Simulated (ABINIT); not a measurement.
**Geometry relaxation of AlN (part 4 of 4)**

AlN (P6₃mc, 4 atoms in the cell); Kohn-Sham DFT of a periodic cell, PBE, PseudoDojo NC SR PBE v0.4.1 standard, no spin polarisation (ABINIT 10.8.3); cutoff 1142.88 eV, 8×8×4 k-mesh, fermi-dirac of 0.05 eV. The structure derives from an entry of the Crystallography Open Database.

Geometry of the input (Å; fractional positions):
```
3.1130  0.0000  0.0000
-1.5565  2.6959  0.0000
0.0000  0.0000  4.9810
Al 0.6667  0.3333  0.5000
Al 0.3333  0.6667  0.0000
N  0.6667  0.3333  0.8800
N  0.3333  0.6667  0.3800
```

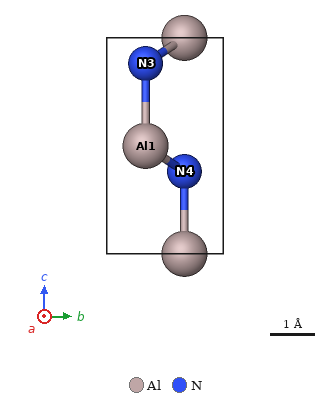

The geometry at step 4 of the log (ball-and-stick view of the cell of the calculation, along the a axis; atoms are numbered from 1 in the order of the input).

## The program's output, continued
```
 Cartesian coordinates (xcart) [bohr]
  2.95599481793779E+00  1.70664440387158E+00  4.73115128056420E+00
  3.86359530317815E-17  3.41328880774315E+00 -7.32192473329799E-03
  2.95599481793779E+00  1.70664440387158E+00  8.34703476605689E+00
  3.86359530317815E-17  3.41328880774315E+00  3.60856156075939E+00
 Reduced coordinates (xred)
  6.66666666666667E-01  3.33333333333333E-01  4.99227396208011E-01
  3.33333333333333E-01  6.66666666666667E-01 -7.72603791988553E-04
  6.66666666666667E-01  3.33333333333333E-01  8.80772603791989E-01
  3.33333333333333E-01  6.66666666666667E-01  3.80772603791989E-01
 Cartesian forces (fcart) [Ha/bohr]; max,rms= 8.11649E-06 4.68606E-06 (free atoms)
 -0.00000000000000E+00 -0.00000000000000E+00  8.11649314641306E-06
 -0.00000000000000E+00 -0.00000000000000E+00  8.11649314641306E-06
  9.10909994433913E-29  5.25914130490225E-29 -8.11649314641306E-06
 -9.10909994433913E-29 -5.25914130490225E-29 -8.11649314641306E-06
 Gradient of E wrt nuclear positions in reduced coordinates (gred)
  0.00000000000000E+00 -0.00000000000000E+00 -7.69195705905181E-05
  0.00000000000000E+00 -0.00000000000000E+00 -7.69195705905181E-05
 -5.38529044630877E-28  6.47106485520060E-44  7.69195705905181E-05
  5.38529044630877E-28 -6.47106485520060E-44  7.69195705905181E-05
 Scale of Primitive Cell (acell) [bohr]
  5.91198963587558E+00  5.91198963590690E+00  9.47694641059499E+00
 Real space primitive translations (rprimd) [bohr]
  5.91198963587558E+00  0.00000000000000E+00  0.00000000000000E+00
 -2.95599481793779E+00  5.11993321161473E+00  0.00000000000000E+00
  0.00000000000000E+00  0.00000000000000E+00  9.47694641059499E+00
 Unitary Cell Volume (ucvol) [Bohr^3]=  2.86857615877498E+02
 Angles (23,13,12)= [degrees]
  9.00000000000000E+01  9.00000000000000E+01  1.19999999999825E+02
 Lengths [Bohr]
  5.91198963587558E+00  5.91198963590690E+00  9.47694641059499E+00
 Stress tensor in cartesian coordinates (strten) [Ha/bohr^3]
 -1.85315274882358E-07  0.00000000000000E+00  0.00000000000000E+00
  0.00000000000000E+00 -1.85315325921826E-07  0.00000000000000E+00
  0.00000000000000E+00  0.00000000000000E+00 -5.51087984274057E-10
 Total energy (etotal) [Ha]= -2.55887654544723E+01

 Difference of energy with previous step (new-old):
           Absolute (Ha)=-1.38911E-08
           Relative     =-5.42858E-10

 At Broyd/MD step   8, gradients are converged :
  max grad (force/stress) = 1.8532E-05 < tolmxf= 2.0000E-05 ha/bohr (free atoms)

================================================================================

 ----iterations are completed or convergence reached----

 Mean square residual over all n,k,spin=   66.923E-16; max=  10.471E-13
 reduced coordinates (array xred) for    4 atoms
       0.666666666667      0.333333333333      0.499227396208
       0.333333333333      0.666666666667     -0.000772603792
       0.666666666667      0.333333333333      0.880772603792
       0.333333333333      0.666666666667      0.380772603792
 rms dE/dt=  4.4415E-05; max dE/dt=  7.5697E-05; dE/dt below (all hartree)
    1       0.000000000000      0.000000000000     -0.000078142580
    2       0.000000000000      0.000000000000     -0.000078142580
    3      -0.000000000000      0.000000000000      0.000075696562
    4       0.000000000000      0.000000000000      0.000075696562

 cartesian coordinates (angstrom) at end:
    1      1.56424509213884     0.90311732503129     2.50361743731064
    2      0.00000000000000     1.80623465006258    -0.00387459570618
    3      1.56424509213884     0.90311732503129     4.41706057381578
    4      0.00000000000000     1.80623465006258     1.90956854079896

 cartesian forces (hartree/bohr) at end:
    1     -0.00000000000000    -0.00000000000000     0.00000811649315
    2     -0.00000000000000    -0.00000000000000     0.00000811649315
    3      0.00000000000000     0.00000000000000    -0.00000811649315
    4     -0.00000000000000    -0.00000000000000    -0.00000811649315
 frms,max,avg= 4.6860595E-06 8.1164931E-06   0.000E+00  0.000E+00  1.291E-07 h/b

 cartesian forces (eV/Angstrom) at end:
    1     -0.00000000000000    -0.00000000000000     0.00041736685853
    2     -0.00000000000000    -0.00000000000000     0.00041736685853
    3      0.00000000000000     0.00000000000000    -0.00041736685853
    4     -0.00000000000000    -0.00000000000000    -0.00041736685853
 frms,max,avg= 2.4096687E-04 4.1736686E-04   0.000E+00  0.000E+00  6.636E-06 e/A
 length scales=  5.911989635876  5.911989635907  9.476946410595 bohr
              =  3.128490184278  3.128490184294  5.014984066034 angstroms
 Fermi (or HOMO) energy (hartree) =   0.25094   Average Vxc (hartree)=  -0.39088
 Eigenvalues (hartree) for nkpt=  30  k points:
 kpt#   1, nband= 12, wtk=  0.00391, kpt=  0.0000  0.0000  0.0000 (reduced coord)
  -0.36297   -0.28614   -0.02673    0.15954    0.15954    0.18314    0.18314    0.19061
   0.33968    0.43077    0.57456    0.59723
      occupation numbers for kpt#   1
   2.00000    2.00000    2.00000    2.00000    2.00000    2.00000    2.00000    2.00000
   0.00000    0.00000    0.00000    0.00000
 prteigrs : prtvol=0 or 1, do not print more k-points.

--- !EnergyTerms
iteration_state     : {dtset: 1, itime: 8, icycle: 1, }
comment             : Components of total free energy in Hartree
kinetic             :  1.63065462434206E+01
hartree             :  5.72057553665710E+00
xc                  : -8.47649619148778E+00
Ewald energy        : -2.16227773061655E+01
psp_core            :  1.03646504826154E+00
local_psp           : -1.72153913781726E+01
non_local_psp       : -1.33768740698568E+00
internal            : -2.55887654544723E+01
'-kT*entropy'       :  1.25294870812291E-15
total_energy        : -2.55887654544723E+01
total_energy_eV     : -6.96305780339461E+02
band_energy         : -1.20621791883901E-02
...

 rms coord change=  4.4606E-04   atom, delta coord (reduced):
     1        0.000000000000      0.000000000000     -0.000772603792
     2        0.000000000000      0.000000000000     -0.000772603792
     3        0.000000000000      0.000000000000      0.000772603792
     4        0.000000000000      0.000000000000      0.000772603792

 Cartesian components of stress tensor (hartree/bohr^3)
  sigma(1 1)= -1.85315275E-07  sigma(3 2)=  0.00000000E+00
  sigma(2 2)= -1.85315326E-07  sigma(3 1)=  0.00000000E+00
  sigma(3 3)= -5.51087984E-10  sigma(2 1)=  0.00000000E+00

-Cartesian components of stress tensor (GPa)         [Pressure=  3.6402E-03 GPa]
- sigma(1 1)= -5.45216362E-03  sigma(3 2)=  0.00000000E+00
- sigma(2 2)= -5.45216512E-03  sigma(3 1)=  0.00000000E+00
- sigma(3 3)= -1.62135683E-05  sigma(2 1)=  0.00000000E+00

== END DATASET(S) ==============================================================
================================================================================

 -outvars: echo values of variables after computation  --------
            acell      5.9119896359E+00  5.9119896359E+00  9.4769464106E+00 Bohr
           etotal     -2.5588765454E+01
            fcart     -0.0000000000E+00 -0.0000000000E+00  8.1164931464E-06
                      -0.0000000000E+00 -0.0000000000E+00  8.1164931464E-06
                       9.1090999443E-29  5.2591413049E-29 -8.1164931464E-06
                      -9.1090999443E-29 -5.2591413049E-29 -8.1164931464E-06
            rprim      1.0000000000E+00  0.0000000000E+00  0.0000000000E+00
                      -5.0000000000E-01  8.6602540379E-01  0.0000000000E+00
                       0.0000000000E+00  0.0000000000E+00  1.0000000000E+00
           strten     -1.8531527488E-07 -1.8531532592E-07 -5.5108798427E-10
                       0.0000000000E+00  0.0000000000E+00  0.0000000000E+00
           xangst      1.5642450921E+00  9.0311732503E-01  2.5036174373E+00
                       2.0445265852E-17  1.8062346501E+00 -3.8745957062E-03
                       1.5642450921E+00  9.0311732503E-01  4.4170605738E+00
                       2.0445265852E-17  1.8062346501E+00  1.9095685408E+00
             xred      6.6666666667E-01  3.3333333333E-01  4.9922739621E-01
                       3.3333333333E-01  6.6666666667E-01 -7.7260379199E-04
                       6.6666666667E-01  3.3333333333E-01  8.8077260379E-01
                       3.3333333333E-01  6.6666666667E-01  3.8077260379E-01
 Calculation completed.
```

## Trajectory as extended XYZ (Å, eV, eV/Å), 8 frames, from step=0 to step=7
```
4
Lattice="3.1130 0.0000 0.0000 -1.5565 2.6959 0.0000 0.0000 0.0000 4.9810" Properties=species:S:1:pos:R:3:forces:R:3 step=0 energy=-696.29723
Al    1.5565    0.8986    2.4905    0.0000   0.0000  -0.1305
Al    0.0000    1.7973    0.0000    0.0000   0.0000  -0.1305
N     1.5565    0.8986    4.3833    0.0000   0.0000   0.1305
N     0.0000    1.7973    1.8928    0.0000   0.0000   0.1305
4
Lattice="3.1220 0.0000 0.0000 -1.5610 2.7037 0.0000 0.0000 0.0000 5.0037" Properties=species:S:1:pos:R:3:forces:R:3 step=1 energy=-696.30435
Al    1.5610    0.9012    2.5005    0.0000   0.0000  -0.0677
Al    0.0000    1.8025   -0.0013    0.0000   0.0000  -0.0677
N     1.5610    0.9012    4.4046    0.0000   0.0000   0.0677
N     0.0000    1.8025    1.9027    0.0000   0.0000   0.0677
4
Lattice="3.1276 0.0000 0.0000 -1.5638 2.7086 0.0000 0.0000 0.0000 5.0183" Properties=species:S:1:pos:R:3:forces:R:3 step=2 energy=-696.30572
Al    1.5638    0.9029    2.5066    0.0000   0.0000  -0.0226
Al    0.0000    1.8057   -0.0025    0.0000   0.0000  -0.0226
N     1.5638    0.9029    4.4186    0.0000   0.0000   0.0226
N     0.0000    1.8057    1.9095    0.0000   0.0000   0.0226
4
Lattice="3.1278 0.0000 0.0000 -1.5639 2.7087 0.0000 0.0000 0.0000 5.0185" Properties=species:S:1:pos:R:3:forces:R:3 step=3 energy=-696.30574
Al    1.5639    0.9029    2.5065    0.0000   0.0000  -0.0158
Al    0.0000    1.8058   -0.0028    0.0000   0.0000  -0.0158
N     1.5639    0.9029    4.4191    0.0000   0.0000   0.0158
N     0.0000    1.8058    1.9098    0.0000   0.0000   0.0158
4
Lattice="3.1280 0.0000 0.0000 -1.5640 2.7089 0.0000 0.0000 0.0000 5.0176" Properties=species:S:1:pos:R:3:forces:R:3 step=4 energy=-696.30577
Al    1.5640    0.9030    2.5053    0.0000   0.0000  -0.0012
Al    0.0000    1.8060   -0.0035    0.0000   0.0000  -0.0012
N     1.5640    0.9030    4.4190    0.0000   0.0000   0.0012
N     0.0000    1.8060    1.9102    0.0000   0.0000   0.0012
4
Lattice="3.1282 0.0000 0.0000 -1.5641 2.7091 0.0000 0.0000 0.0000 5.0164" Properties=species:S:1:pos:R:3:forces:R:3 step=5 energy=-696.30578
Al    1.5641    0.9030    2.5045    0.0000   0.0000   0.0020
Al    0.0000    1.8060   -0.0038    0.0000   0.0000   0.0020
N     1.5641    0.9030    4.4182    0.0000   0.0000  -0.0020
N     0.0000    1.8060    1.9100    0.0000   0.0000  -0.0020
4
Lattice="3.1284 0.0000 0.0000 -1.5642 2.7093 0.0000 0.0000 0.0000 5.0152" Properties=species:S:1:pos:R:3:forces:R:3 step=6 energy=-696.30578
Al    1.5642    0.9031    2.5037    0.0000   0.0000   0.0017
Al    0.0000    1.8062   -0.0039    0.0000   0.0000   0.0017
N     1.5642    0.9031    4.4173    0.0000   0.0000  -0.0017
N     0.0000    1.8062    1.9097    0.0000   0.0000  -0.0017
4
Lattice="3.1285 0.0000 0.0000 -1.5642 2.7094 0.0000 0.0000 0.0000 5.0150" Properties=species:S:1:pos:R:3:forces:R:3 step=7 energy=-696.30578
Al    1.5642    0.9031    2.5036    0.0000   0.0000   0.0004
Al    0.0000    1.8062   -0.0039    0.0000   0.0000   0.0004
N     1.5642    0.9031    4.4171    0.0000   0.0000  -0.0004
N     0.0000    1.8062    1.9096    0.0000   0.0000  -0.0004
```

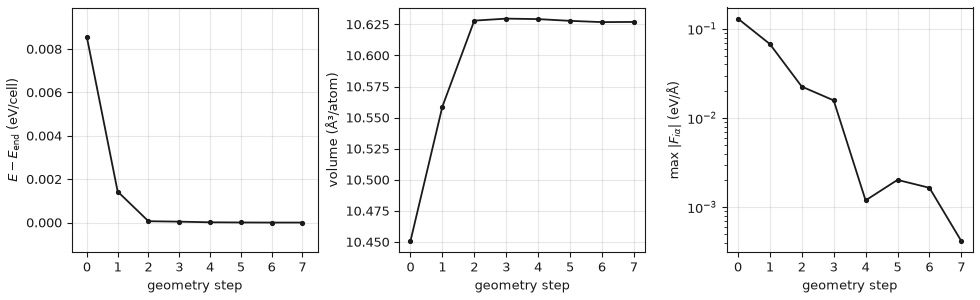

Progress of the relaxation, step by step (steps are counted from 0).

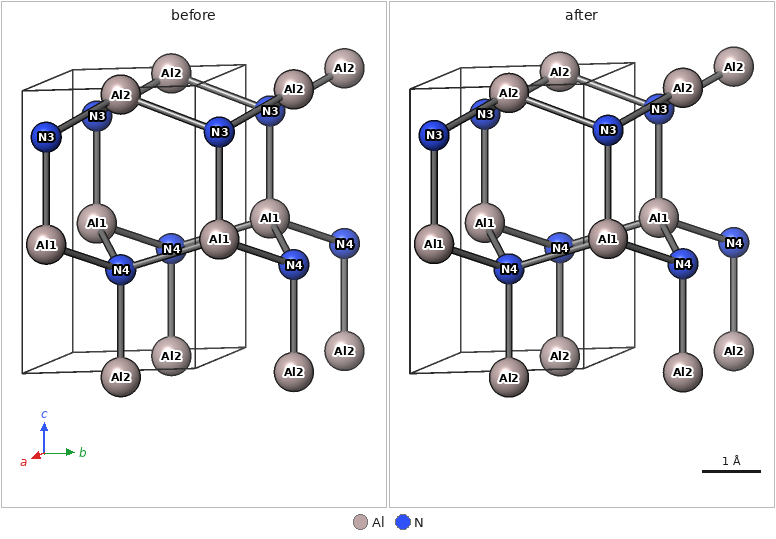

Before (left) and after (right) the relaxation, at one scale (ball-and-stick view of the cell of the calculation, repeated 2 × 2 × 1, seen slightly off an axis). The atoms keep their places relative to the cell (all moves are under 0.005 Å). Cell: a = b 3.113 → 3.128 Å (+0.5 %), c 4.981 → 5.015 Å (+0.7 %). Volume +1.7 %. Among the contacts that change: Al1–N3 1.893 → 1.913 Å, Al1–N4 1.894 → 1.901 Å. The space group stays P6_3mc (No. 186). Over 7 geometry steps the energy falls by 8.5 meV per cell of the calculation. The largest force component goes from 0.13 to 0.00042 eV/Å. (Atoms are counted from 1 in the order of the input.)

Run time: the PBE cell relaxation behind this (4 atoms in its input) needed 2.1 min (wall time) on 4 MPI ranks of Intel Xeon Platinum 8259CL (Skylake/Cascade Lake). Launch command: `mpirun --bind-to none -np 4 abinit run.abi > log 2>&1`. The host was shared with other jobs.
